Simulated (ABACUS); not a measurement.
Single-point calculation at one volume of an equation of state, with input and output: AlGaP2 (part 1 of 2)

AlGaP2 (4 atoms in the cell), computed with Kohn-Sham DFT of a periodic cell, PBEsol, PseudoDojo NC SR 0.4.1 PBEsol standard, no spin polarisation (ABACUS 3.10.1).

The structure derives from a Materials Project entry. It belongs to a series of runs on one base structure; here: volume scaled by 1.02.

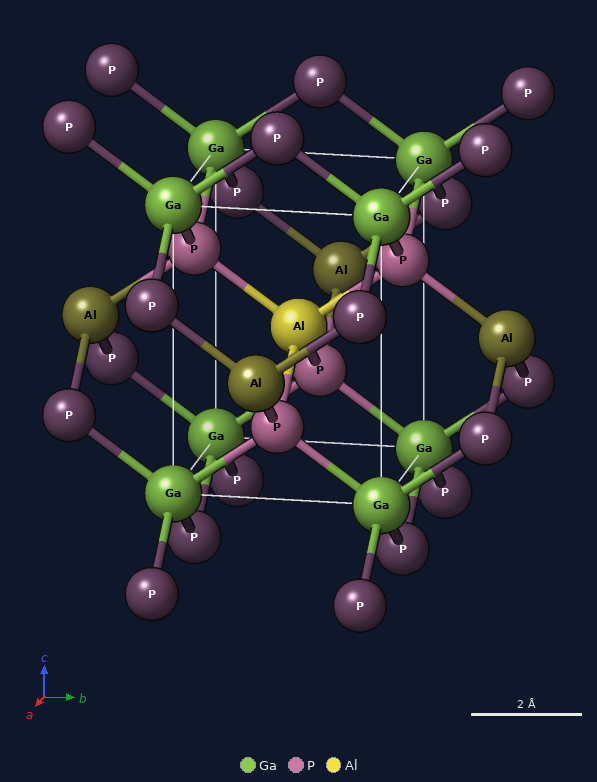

Figure 1. The structure (ball-and-stick view of the cell of the calculation, seen slightly off an axis; neighbours outside the cell are drawn fainter). An atom can appear more than once, as a periodic image. Near neighbours in the periodic cell (some may lie outside the picture): Ga has 4 P at 2.38 Å; P has 2 Al at 2.38 Å and 2 Ga at 2.38 Å; Al has 4 P at 2.38 Å.

**Results in brief**

| quantity | value |
| --- | --- |
| outcome | converged |
| space group (tolerance 0.01 Å) | P-4m2 (115) |
| electrons treated | 26 |
| free energy | −2519.3557 eV |
| Fermi energy | 6.729 eV |
| gap on the k-point mesh | 1.53 eV |
| pressure | −1.94 GPa |
| largest force (length of the vector) | 0.034 eV/Å |
| hardware | 4 threads of Intel Xeon (Granite Rapids), 32 GiB of memory available, shared host |

**Input**
```
INPUT_PARAMETERS
suffix              AlGaP2
calculation         scf
basis_type          pw
pseudo_dir          ./
symmetry            1
dft_functional      pbesol
ecutwfc             81
pseudo_rcut         7
nspin               1
nbands              17
ks_solver           dav
smearing_method     fd
smearing_sigma      0.00367493
scf_thr             1e-08
scf_nmax            100
mixing_type         broyden
mixing_beta         0.7
cal_force           1
cal_stress          1
kpar                4
```

**File STRU**
```
ATOMIC_SPECIES
Ga 69.7230 Ga.upf
P 30.9738 P.upf
Al 26.9815 Al.upf

LATTICE_CONSTANT
1.8897261246

LATTICE_VECTORS
3.8910923731 0.0000000000 0.0000000000
0.0000000000 3.8910923731 0.0000000000
0.0000000000 0.0000000000 5.4917387160

ATOMIC_POSITIONS
Direct

Ga
0.0
1
0.0000000000 0.0000000000 0.0000000000 1 1 1

P
0.0
2
0.5000000000 0.0000000000 0.7496088000 1 1 1
0.0000000000 0.5000000000 0.2503912000 1 1 1

Al
0.0
1
0.5000000000 0.5000000000 0.5000000000 1 1 1
```

**File KPT**
```
K_POINTS
0
Gamma
7 7 5 0 0 0
```

Run as:
```bash
OMP_NUM_THREADS=1 mpirun -np 4 abacus > log
```

**Output**
```
ABACUS v3.10.1

               Atomic-orbital Based Ab-initio Computation at UStc

 ------------------------------------------------------------------------------------

 READING GENERAL INFORMATION
                           global_out_dir = OUT.AlGaP2/
                           global_in_card = INPUT
                               pseudo_dir = ./
                              orbital_dir =
                                    DSIZE = 4
                                    GSIZE = 1

 READING UNITCELL INFORMATION
                                    ntype = 3
                  lattice constant (Bohr) = 1.88973
              lattice constant (Angstrom) = 1

 READING ATOM TYPE 1
                               atom label = Ga
                      L=0, number of zeta = 1
                      L=1, number of zeta = 1
                      L=2, number of zeta = 1
             number of atom for this type = 1

 READING ATOM TYPE 2
                               atom label = P
                      L=0, number of zeta = 1
                      L=1, number of zeta = 1
                      L=2, number of zeta = 1
             number of atom for this type = 2

 READING ATOM TYPE 3
                               atom label = Al
                      L=0, number of zeta = 1
                      L=1, number of zeta = 1
                      L=2, number of zeta = 1
             number of atom for this type = 1

                        TOTAL ATOM NUMBER = 4
DIRECT COORDINATES
    atom                   x                   y                   z     mag                  vx                  vy                  vz
taud_Ga1            0.0000000000        0.0000000000        0.0000000000  0.0000        0.0000000000        0.0000000000        0.0000000000
taud_P1            0.5000000000        0.0000000000        0.7496088000  0.0000        0.0000000000        0.0000000000        0.0000000000
taud_P2            0.0000000000        0.5000000000        0.2503912000  0.0000        0.0000000000        0.0000000000        0.0000000000
taud_Al1            0.5000000000        0.5000000000        0.5000000000  0.0000        0.0000000000        0.0000000000        0.0000000000

                          Volume (Bohr^3) = 561.112
                             Volume (A^3) = 83.1481

 Lattice vectors: (Cartesian coordinate: in unit of a_0)
             +3.89109                  +0                  +0
                   +0            +3.89109                  +0
                   +0                  +0            +5.49174
 Reciprocal vectors: (Cartesian coordinate: in unit of 2 pi/a_0)
            +0.256997                  -0                  +0
                   -0           +0.256997                  -0
                   +0                  -0           +0.182092
 The esolver type has been set to : ksdft_pw

                PAO radial cut off (Bohr) = 7

 Read in pseudopotential file is Ga.upf
                     pseudopotential type = NC
          exchange-correlation functional = PBESOL
                 nonlocal core correction = 1
                        valence electrons = 13
                                     lmax = 2
                           number of zeta = 3
                     number of projectors = 6
                           L of projector = 0
                           L of projector = 0
                           L of projector = 1
                           L of projector = 1
                           L of projector = 2
                           L of projector = 2
                PAO radial cut off (Bohr) = 7

 Read in pseudopotential file is P.upf
                     pseudopotential type = NC
          exchange-correlation functional = PBESOL
                 nonlocal core correction = 1
                        valence electrons = 5
                                     lmax = 2
                           number of zeta = 2
                     number of projectors = 6
                           L of projector = 0
                           L of projector = 0
                           L of projector = 1
                           L of projector = 1
                           L of projector = 2
                           L of projector = 2
                PAO radial cut off (Bohr) = 7

 Read in pseudopotential file is Al.upf
                     pseudopotential type = NC
          exchange-correlation functional = PBESOL
                 nonlocal core correction = 1
                        valence electrons = 3
                                     lmax = 2
                           number of zeta = 2
                     number of projectors = 6
                           L of projector = 0
                           L of projector = 0
                           L of projector = 1
                           L of projector = 1
                           L of projector = 2
                           L of projector = 2
     initial pseudo atomic orbital number = 21

 SETUP THE ELECTRONS NUMBER
            electron number of element Ga = 13
      total electron number of element Ga = 13
             electron number of element P = 5
       total electron number of element P = 10
            electron number of element Al = 3
      total electron number of element Al = 3
            AUTOSET number of electrons:  = 26
                           occupied bands = 13
                                   NBANDS = 17
                                   NLOCAL = 36

%%%%%%%%%%%%%%%%%%%%%%%%%%%%%%%%%%%%%%%%%%%%%%%%%%%%%%%%%%%%%%%%%%%%%%%%%%%%%%%%%%%%%%%%%%%%%%%%%%%%%%%%%%
 Warning: the number of valence electrons in pseudopotential > 3 for Ga: [Ar] 3d10 4s2 4p1
 Pseudopotentials with additional electrons can yield (more) accurate outcomes, but may be less efficient.
 If you're confident that your chosen pseudopotential is appropriate, you can safely ignore this warning.
%%%%%%%%%%%%%%%%%%%%%%%%%%%%%%%%%%%%%%%%%%%%%%%%%%%%%%%%%%%%%%%%%%%%%%%%%%%%%%%%%%%%%%%%%%%%%%%%%%%%%%%%%%

 SETUP THE PLANE WAVE BASIS
 energy cutoff for charge/potential (unit:Ry) = 324
            fft grid for charge/potential = [ 45, 45, 60 ]
                        fft grid division = [ 1, 1, 1 ]
        big fft grid for charge/potential = [ 45, 45, 60 ]
                                     nbxx = 121500
                                     nrxx = 121500

 SETUP PLANE WAVES FOR CHARGE/POTENTIAL
                    number of plane waves = 55255
                         number of sticks = 1389

 PARALLEL PW FOR CHARGE/POTENTIAL
     PROC   COLUMNS(POT)             PW
        1           1389          55255
 --------------- sum -------------------
        1           1389          55255
                            number of |g| = 3359
                                  max |g| = 29.3024
                                  min |g| = 0

----------- Double Check Mixing Parameters Begin ------------
mixing_type: broyden
mixing_beta: 0.7
mixing_gg0: 1
mixing_gg0_min: 0.1
mixing_ndim: 8
----------- Double Check Mixing Parameters End ------------

 LATTICE VECTORS: (CARTESIAN COORDINATE: IN UNIT OF A0)
             +3.89109                  +0                  +0
                   +0            +3.89109                  +0
                   +0                  +0            +5.49174
                       right hand lattice = 1
                                   NORM_A = 3.89109
                                   NORM_B = 3.89109
                                   NORM_C = 5.49174
                           ALPHA (DEGREE) = 90
                           BETA  (DEGREE) = 90
                           GAMMA (DEGREE) = 90

 The lattice vectors have been changed (STRU_SIMPLE.cif)

(for optimal symmetric configuration:)
                             BRAVAIS TYPE = 5
                     BRAVAIS LATTICE NAME = 05. Tetrogonal P (simple)
                                    ibrav = 5
                                    IBRAV = 5
                                  BRAVAIS = SIMPLE TETROGONAL CELL
                       LATTICE CONSTANT A = 3.89109
                                C/A RATIO = 1.41136
Original cell was already a primitive cell.
                        ROTATION MATRICES = 16
              PURE POINT GROUP OPERATIONS = 8
                   SPACE GROUP OPERATIONS = 8
                                       C2 = 3
                                       C3 = 0
                                       C4 = 0
                                       C6 = 0
                                       S1 = 2
                                       S3 = 0
                                       S4 = 2
                                       S6 = 0
                              POINT GROUP = D_2d
                                       C2 = 3
                                       C3 = 0
                                       C4 = 0
                                       C6 = 0
                                       S1 = 2
                                       S3 = 0
                                       S4 = 2
                                       S6 = 0
               POINT GROUP IN SPACE GROUP = D_2d

 SETUP K-POINTS
                                    nspin = 1
                   Input type of k points = Monkhorst-Pack(Gamma)
                                   nkstot = 245
                       right hand lattice = 1
(for reciprocal lattice: )
                             BRAVAIS TYPE = 5
                     BRAVAIS LATTICE NAME = 05. Tetrogonal P (simple)
                                    ibrav = 5
                       right hand lattice = 1
(for k-lattice: )
                             BRAVAIS TYPE = 5
                     BRAVAIS LATTICE NAME = 05. Tetrogonal P (simple)
                                    ibrav = 5
                       right hand lattice = 1
                        ROTATION MATRICES = 16
                               nkstot_ibz = 30
K-POINTS REDUCTION ACCORDING TO SYMMETRY
     IBZ    DIRECT_X    DIRECT_Y    DIRECT_Z  WEIGHT  ibz2bz
       1  0.00000000  0.00000000  0.00000000  0.0041       0
       2  0.14285714  0.00000000  0.00000000  0.0163       1
       3  0.28571429  0.00000000  0.00000000  0.0163       2
       4  0.42857143  0.00000000  0.00000000  0.0163       3
       5  0.14285714  0.14285714  0.00000000  0.0163       8
       6  0.28571429  0.14285714  0.00000000  0.0327       9
       7  0.42857143  0.14285714  0.00000000  0.0327      10
       8  0.28571429  0.28571429  0.00000000  0.0163      16
       9  0.42857143  0.28571429  0.00000000  0.0327      17
      10  0.42857143  0.42857143  0.00000000  0.0163      24
      11  0.00000000  0.00000000  0.20000000  0.0082      49
      12  0.14285714  0.00000000  0.20000000  0.0327      50
      13  0.28571429  0.00000000  0.20000000  0.0327      51
      14  0.42857143  0.00000000  0.20000000  0.0327      52
      15  0.14285714  0.14285714  0.20000000  0.0327      57
      16  0.28571429  0.14285714  0.20000000  0.0653      58
      17  0.42857143  0.14285714  0.20000000  0.0653      59
      18  0.28571429  0.28571429  0.20000000  0.0327      65
      19  0.42857143  0.28571429  0.20000000  0.0653      66
      20  0.42857143  0.42857143  0.20000000  0.0327      73
      21  0.00000000  0.00000000  0.40000000  0.0082      98
      22  0.14285714  0.00000000  0.40000000  0.0327      99
      23  0.28571429  0.00000000  0.40000000  0.0327     100
      24  0.42857143  0.00000000  0.40000000  0.0327     101
      25  0.14285714  0.14285714  0.40000000  0.0327     106
      26  0.28571429  0.14285714  0.40000000  0.0653     107
      27  0.42857143  0.14285714  0.40000000  0.0653     108
      28  0.28571429  0.28571429  0.40000000  0.0327     114
      29  0.42857143  0.28571429  0.40000000  0.0653     115
      30  0.42857143  0.42857143  0.40000000  0.0327     122

                               nkstot now = 30
[... K-POINTS DIRECT COORDINATES: 30 rows ...]

           k-point number in this process = 8
       minimum distributed K point number = 7
[... stars of the k points ...]

[... K-POINTS CARTESIAN COORDINATES: 8 rows ...]

[... K-POINTS DIRECT COORDINATES: 8 rows ...]

 SETUP PLANE WAVES FOR WAVE FUNCTIONS
     energy cutoff for wavefunc (unit:Ry) = 81
              fft grid for wave functions = [ 45, 45, 60 ]
                    number of plane waves = 7747
                         number of sticks = 373

 PARALLEL PW FOR WAVE FUNCTIONS
     PROC   COLUMNS(POT)             PW
        1            373           7747
 --------------- sum -------------------
        1            373           7747

 SETUP NONLOCAL PSEUDOPOTENTIALS IN PLANE WAVE BASIS
 Ga non-local projectors:
 projector 1 L=0
 projector 2 L=0
 projector 3 L=1
 projector 4 L=1
 projector 5 L=2
 projector 6 L=2
 P non-local projectors:
 projector 1 L=0
 projector 2 L=0
 projector 3 L=1
 projector 4 L=1
 projector 5 L=2
 projector 6 L=2
 Al non-local projectors:
 projector 1 L=0
 projector 2 L=0
 projector 3 L=1
 projector 4 L=1
 projector 5 L=2
 projector 6 L=2
      TOTAL NUMBER OF NONLOCAL PROJECTORS = 72

 Init Non-Local PseudoPotential table :
 Init Non-Local-Pseudopotential done.

                                     npwx = 6925
```
